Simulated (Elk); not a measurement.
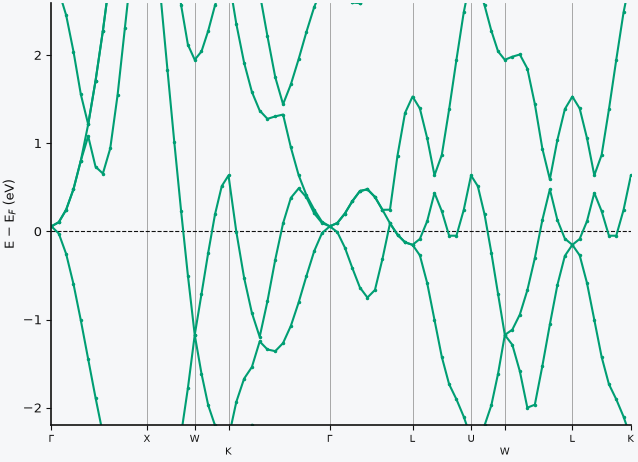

Band structure. Energies are counted from the Fermi level. The path runs straight from each named point to the next.

Q: What lattice type does the k path imply?

A: A face-centred cubic lattice: the path Γ–X–W–K–Γ–L–U–W–L–K runs through the special points of its Brillouin zone.

Structure: fcc Nb, space group Fm-3m, 1 atom in the primitive cell, volume scaled by a factor 0.95; cubic a = 4.158 Å.

Method: PBEsol, all-electron APW+lo, no spin polarisation, no spin-orbit coupling, 11×11×11 k mesh, Fermi-Dirac smearing of 0.05 eV (Elk 11.2.3 (patched build)).

Q: Is there a gap at the Fermi level?

A: A metal: bands cross the Fermi level along this path.

Q: Which levels at W lie nearest to the Fermi level?

A: At W the nearest levels lie 1.18 eV below and 1.95 eV above the Fermi level.

This isn't the form of Nb at room conditions, which is bcc. Bands are joined in order of energy, so crossings between the computed points show as kinks or gaps.

Time and hardware: the PBEsol band structure behind this took 3.3 s (wall time) on 2 threads of AMD EPYC 9R45 (Zen 5). The command was `OMP_NUM_THREADS=2 elk`. The host was shared, so the time is rough.
